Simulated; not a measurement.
## Nudged elastic band, with input and output: Pd₁₆H (part 3 of 3)

Pd₁₆H (defect cell, 17 atoms in the cell); DFT LDA, scalar-relativistic, plane waves, PAW, no spin polarisation; cutoff 420 eV, 4×4×4 k-mesh, Gaussian smearing of 0.1 eV. The structure derives from a Materials Project entry. It belongs to a series of runs on one base structure; here: climbing-image band for the jump of H by 2.71 A.

Geometry of the input (Å; fractional positions):
```
3.8390  3.8390  3.8390
3.8390  -3.8390  -3.8390
-3.8390  3.8390  -3.8390
Pd 0.0000  0.7500  0.2500
Pd 0.2467  0.7467  0.0000
Pd 0.0000  0.5000  0.5000
Pd 0.5000  0.7465  0.7466
Pd 0.2500  0.5000  0.2500
Pd 0.7500  0.7500  0.5000
Pd 0.5000  0.5000  0.0000
Pd 0.0000  0.2500  0.7500
Pd 0.2500  0.2500  0.5000
Pd 0.7500  0.5000  0.7500
Pd 0.0000  -0.0000  -0.0000
Pd 0.5000  0.2533  0.2534
Pd 0.7535  0.2535  0.0000
Pd 0.2465  -0.0001  0.7466
Pd 0.5000  -0.0000  0.5000
Pd 0.7533  -0.0001  0.2534
H  0.5012  0.0016  -0.0004
```

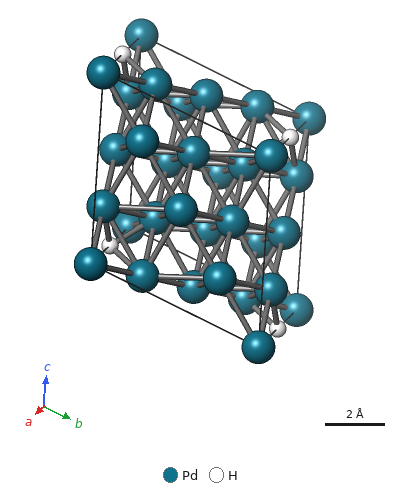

**Figure 1.** The input geometry (ball-and-stick view of the cell of the calculation, seen slightly off an axis).

Output, continued:
```
  k-point 31: bands = ["-63.4617", "-63.4510", "-63.4491", "-63.3554", "-63.3345", "-63.3338", "-63.3211", "-63.3143", "-63.3129", "-63.3118", "-63.3078", "-63.3045", "-63.2932", "-63.2811", "-63.2796", "-63.2597", "-29.4856", "-29.4309", "-29.4167", "-29.3574", "-29.3536", "-29.3172", "-29.3171", "-29.3126", "-29.3073", "-29.2922", "-29.2875", "-29.2851", "-29.2540", "-29.2488", "-29.2254", "-29.1946", "-29.1884", "-29.1795", "-29.1639", "-29.1355", "-29.1216", "-29.1129", "-29.1064", "-29.1016",
      "-29.0975", "-29.0899", "-29.0856", "-29.0819", "-29.0691", "-29.0664", "-29.0493", "-29.0272", "-29.0216", "-29.0162", "-29.0145", "-29.0092", "-29.0067", "-29.0004", "-28.9987", "-28.9931", "-28.9848", "-28.9792", "-28.9674", "-28.9544", "-28.9463", "-28.9421", "-28.9172", "-28.9131", "12.3209", "14.0344", "15.1641", "15.2180", "15.2244", "15.4770", "15.4810", "15.4927", "15.5290", "15.5515", "15.7844", "15.9779", "16.0007", "16.0183", "16.0448", "16.0509",
      "16.0598", "16.0723", "16.1032", "16.6358", "16.8199", "16.8611", "16.8914", "16.9234", "16.9460", "16.9581", "17.0039", "17.0094", "17.1520", "17.2481", "17.2862", "17.3431", "17.3648", "17.3975", "17.3988", "17.4336", "17.4665", "17.4930", "17.7237", "17.7702", "17.7706", "17.8095", "17.8171", "17.8548", "17.8624", "17.9266", "18.1424", "18.1664", "18.2118", "18.6198", "18.7236", "18.7305", "18.7809", "18.7955", "18.8207", "18.8398",
      "18.8587", "18.8783", "19.1520", "19.2267", "19.2271", "19.3195", "19.3342", "19.5625", "19.7405", "19.7715", "19.9725", "20.0054", "20.1310", "20.1331", "20.1471", "20.1511", "20.1888", "20.1930", "20.1998", "20.2319", "20.2391", "20.2821", "20.8506", "20.8523", "20.8894", "20.8947", "20.9095", "20.9130", "22.6627", "23.1430", "23.1683", "23.2082", "23.2336", "23.2387", "24.1243", "24.4448", "24.4485", "25.4378", "25.6875", "25.6993",
      "28.5054", "29.2228", "29.2248", "30.1915", "31.2654", "31.4409", "31.5782", "31.6623", "31.6640", "32.0825", "32.1512", "32.2030", "32.6299", "33.0290"]
this run last wrote the band of iteration 15 to [file]
--- NEB band (5 images, 15 band iterations, 305 SCF iterations) ---
  forward barrier  = 0.264418 eV
  backward barrier = 0.264418 eV
  lagrangian_above_aufbau_ev (what the smearing adds, to first order; not taken off the barriers): saddle image -0.088513 eV, end points -0.082753 and -0.082753 eV
  climbing image's point = of an order that was not read
  energies are F+E_penalty+E_count in eV, relative to image 0
  image     s (Å)  Δ vs image 0  max|band force component| (eV/Å)
      0    0.0000      0.000000                                 —
  *   1    1.0451      0.264418                          9.184e-3
      2    1.7846      0.175472                          1.454e-2
      3    2.5241      0.203085                          8.944e-4
      4    3.2636     -0.000000                                 —
  climbing-image geometry (image 1):
  cell:  # Å, volume = 226.3229 Å³
    - [3.8390420049, 3.8390420049, 3.8390420049]
    - [3.8390420049, -3.8390420049, -3.8390420049]
    - [-3.8390420049, 3.8390420049, -3.8390420049]
  atoms:
    - { symbol: Pd, position: [-0.0021137936469402263, 0.7448284659819688, 0.24905698550894195] }
    - { symbol: Pd, position: [0.24321887905318257, 0.7432408577094558, -0.0039932882912348255] }
    - { symbol: Pd, position: [-0.007415930382957407, 0.49260525828213275, 0.4961789275577033] }
    - { symbol: Pd, position: [0.4924189578942646, 0.7431789468092911, 0.7466840791631464] }
    - { symbol: Pd, position: [0.2448069403372737, 0.4979078553571923, 0.2490571463228404] }
    - { symbol: Pd, position: [0.7455007509774749, 0.7448481735703909, 0.5013986043192368] }
    - { symbol: Pd, position: [0.4943882975126395, 0.4928811492329816, -0.0020689180448015807] }
    - { symbol: Pd, position: [-0.002165764859206276, 0.2455211240030859, 0.7484057669138873] }
    - { symbol: Pd, position: [0.2448269974930386, 0.24552257961060564, 0.5013982570852675] }
    - { symbol: Pd, position: [0.7454992921107098, 0.49785599420384885, 0.7484052506489953] }
    - { symbol: Pd, position: [-0.007141250909857278, -0.0055896876767712635, -0.002068422289443728] }
    - { symbol: Pd, position: [0.48199698663387636, 0.24875453405834738, 0.25223335872042213] }
    - { symbol: Pd, position: [0.7486282520399209, 0.24865010049285297, -0.014294561213343021] }
    - { symbol: Pd, position: [0.24315609121149184, -0.00755954663103417, 0.7466831027538801] }
    - { symbol: Pd, position: [0.4944651294327885, -0.005513265379669885, 0.4964431477857995] }
    - { symbol: Pd, position: [0.7487342730222011, -0.017981290822323137, 0.252235029965809] }
    - { symbol: H, position: [0.6549686552800993, 0.15498701859764524, 0.15880459009289427] }
```

The last band as extended XYZ (Å, eV, eV/Å):
```
17
Lattice="3.8390 3.8390 3.8390 3.8390 -3.8390 -3.8390 -3.8390 3.8390 -3.8390" Properties=species:S:1:pos:R:3:forces:R:3 image=0 energy=-109529.33767
Pd    1.9198   -1.9196   -3.8390    0.0003  -0.0001  -0.0002
Pd    3.8137   -1.9194   -1.9195    0.0002  -0.0001   0.0000
Pd    0.0000    0.0000   -3.8390    0.0004  -0.0001   0.0000
Pd    1.9191    1.9196   -3.8129    0.0010  -0.0001  -0.0006
Pd    1.9198    0.0000   -1.9195    0.0003   0.0001   0.0000
Pd    3.8391    1.9195   -1.9195    0.0004  -0.0001   0.0000
Pd    3.8390    0.0000    0.0000    0.0006  -0.0003  -0.0002
Pd   -1.9193    1.9195   -3.8391    0.0003  -0.0001   0.0003
Pd    0.0000    1.9195   -1.9195    0.0004  -0.0001   0.0000
Pd    1.9198    3.8391   -1.9195    0.0003  -0.0005   0.0000
Pd    0.0000    0.0000    0.0000    0.0004  -0.0001   0.0000
Pd    1.9191    1.9196   -0.0261    0.0010  -0.0001   0.0007
Pd    3.8656    1.9196    1.9195    0.0008   0.0000   0.0000
Pd   -1.9199    3.8128   -1.9195    0.0010   0.0004   0.0000
Pd    0.0000    3.8390    0.0000    0.0006  -0.0003   0.0002
Pd    1.9191    3.8650    1.9195    0.0010  -0.0007   0.0000
H     1.9319    1.9165    1.9197   -0.0092   0.0022  -0.0002
17
Lattice="3.8390 3.8390 3.8390 3.8390 -3.8390 -3.8390 -3.8390 3.8390 -3.8390" Properties=species:S:1:pos:R:3:forces:R:3 image=1 energy=-109529.07325
Pd    1.8952   -1.9114   -3.8237    0.0003   0.0024   0.0031
Pd    3.8024   -1.9349   -1.9043    0.0007  -0.0007   0.0007
Pd   -0.0422   -0.0148   -3.8245   -0.0058  -0.0056   0.0056
Pd    1.8770    1.9039   -3.8292   -0.0002   0.0009  -0.0020
Pd    1.8952   -0.0155   -1.9278    0.0003  -0.0031  -0.0024
Pd    3.7966    1.9274   -1.9224   -0.0037   0.0040  -0.0003
Pd    3.7981   -0.0022    0.0137   -0.0028  -0.0003   0.0021
Pd   -1.9389    1.9223   -3.8240    0.0034   0.0010   0.0017
Pd   -0.0424    1.9222   -1.9276   -0.0037   0.0003  -0.0040
Pd    1.9001    3.8239   -1.9224    0.0034  -0.0017  -0.0010
Pd   -0.0409   -0.0139    0.0020   -0.0027  -0.0021   0.0004
Pd    1.8371    1.8638   -0.0729    0.0067   0.0079   0.0096
Pd    3.8835    1.8646    1.9743   -0.0079   0.0059  -0.0060
Pd   -1.9621    3.8291   -1.9040   -0.0002   0.0020  -0.0009
Pd   -0.0288    3.8253    0.0136   -0.0020  -0.0019   0.0019
Pd    1.8371    3.9118    1.9751    0.0066  -0.0096  -0.0078
H     2.4998    2.5291    1.3098    0.0077   0.0006  -0.0008
17
Lattice="3.8390 3.8390 3.8390 3.8390 -3.8390 -3.8390 -3.8390 3.8390 -3.8390" Properties=species:S:1:pos:R:3:forces:R:3 image=2 energy=-109529.16220
Pd    1.8659   -1.9301   -3.8212    0.0110   0.0288  -0.0157
Pd    3.7811   -1.9131   -1.9261    0.0111   0.0032  -0.0032
Pd    0.0292    0.0677   -3.9069   -0.0395  -0.0231   0.0230
Pd    1.8849    1.9272   -3.8179   -0.0128   0.0007  -0.0282
Pd    1.8659   -0.0180   -1.9091    0.0111   0.0157  -0.0288
Pd    3.7789    1.9095   -1.9020    0.0030   0.0265  -0.0273
Pd    3.7787   -0.0272    0.0182    0.0026   0.0282  -0.0180
Pd   -1.9825    1.9056   -3.8320    0.0167   0.0269  -0.0107
Pd   -0.0601    1.9019   -1.9097    0.0031   0.0273  -0.0264
Pd    1.8565    3.8319   -1.9058    0.0167   0.0107  -0.0269
Pd   -0.0604   -0.0183    0.0270    0.0026   0.0180  -0.0282
Pd    1.8219    1.8650   -0.0306    0.0027   0.0252  -0.0278
Pd    3.7976    1.8966    1.9422    0.0351   0.0029  -0.0029
Pd   -1.9541    3.8178   -1.9273   -0.0128   0.0282  -0.0007
Pd   -0.0681    3.8316    0.0073    0.0091   0.0127  -0.0127
Pd    1.8219    3.8694    1.9739    0.0026   0.0279  -0.0251
H     2.8094    2.9930    0.8459   -0.0623  -0.2597   0.2597
17
Lattice="3.8390 3.8390 3.8390 3.8390 -3.8390 -3.8390 -3.8390 3.8390 -3.8390" Properties=species:S:1:pos:R:3:forces:R:3 image=3 energy=-109529.13459
Pd    1.8998   -1.9186   -3.8260    0.0165  -0.0091   0.0114
Pd    3.8137   -1.9170   -1.9222    0.0160  -0.0162   0.0162
Pd    0.0520    0.0311   -3.8703    0.0080  -0.0323   0.0323
Pd    1.9058    1.9243   -3.8288    0.0103  -0.0160   0.0088
Pd    1.8998   -0.0132   -1.9206    0.0165  -0.0114   0.0091
Pd    3.8089    1.9200   -1.9144    0.0152  -0.0096   0.0085
Pd    3.8076   -0.0116    0.0129    0.0148  -0.0070   0.0111
Pd   -1.9535    1.9232   -3.8432    0.0147  -0.0055   0.0097
Pd   -0.0302    1.9143   -1.9202    0.0152  -0.0085   0.0096
Pd    1.8856    3.8431   -1.9234    0.0147  -0.0097   0.0055
Pd   -0.0314   -0.0131    0.0114    0.0148  -0.0111   0.0070
Pd    1.8636    1.8471   -0.0267    0.0215  -0.0189   0.0177
Pd    3.8087    1.9217    1.9171    0.0071  -0.0033   0.0033
Pd   -1.9332    3.8287   -1.9245    0.0103  -0.0088   0.0160
Pd   -0.0367    3.8430   -0.0041    0.0148  -0.0095   0.0095
Pd    1.8636    3.8656    1.9918    0.0214  -0.0177   0.0189
H     2.3426    3.4018    0.4371   -0.2319   0.1943  -0.1944
17
Lattice="3.8390 3.8390 3.8390 3.8390 -3.8390 -3.8390 -3.8390 3.8390 -3.8390" Properties=species:S:1:pos:R:3:forces:R:3 image=4 energy=-109529.33767
Pd    1.9198   -1.9195   -3.8390    0.0003  -0.0005   0.0000
Pd    3.8390   -1.9195   -1.9195    0.0004  -0.0001   0.0000
Pd    0.0266    0.0001   -3.8390    0.0008   0.0000   0.0000
Pd    1.9198    1.9195   -3.8390    0.0003   0.0001   0.0000
Pd    1.9198   -0.0001   -1.9196    0.0003  -0.0001   0.0003
Pd    3.8390    1.9195   -1.9195    0.0006  -0.0003  -0.0002
Pd    3.8391   -0.0001    0.0000    0.0004  -0.0001   0.0000
Pd   -1.9199    1.9455   -3.8390    0.0010  -0.0007   0.0000
Pd    0.0000    1.9195   -1.9195    0.0004  -0.0001   0.0000
Pd    1.9191    3.8391   -1.9456    0.0010  -0.0001   0.0007
Pd    0.0000   -0.0001    0.0000    0.0004  -0.0001   0.0000
Pd    1.9191    1.8933    0.0000    0.0010   0.0004   0.0000
Pd    3.8390    1.9195    1.9195    0.0006  -0.0003   0.0002
Pd   -1.9193    3.8390   -1.9195    0.0003  -0.0001  -0.0002
Pd   -0.0254    3.8391    0.0000    0.0002  -0.0001   0.0000
Pd    1.9191    3.8391    1.9456    0.0010  -0.0001  -0.0006
H     1.9319    3.8361    0.0002   -0.0092   0.0022  -0.0002
```

Summary:

| quantity | value |
| --- | --- |
| outcome | converged |
| highest image above the start | 0.264 eV |
| highest image above the end | 0.264 eV |
| electrons treated | 289 |
| hardware | 4 threads of Arm Neoverse V1, 24 GiB of memory available, shared host |
| wall time | 41 min (CPU time 2 h) |
| peak memory | 3.7 GiB |

The order of the saddle point was not checked.
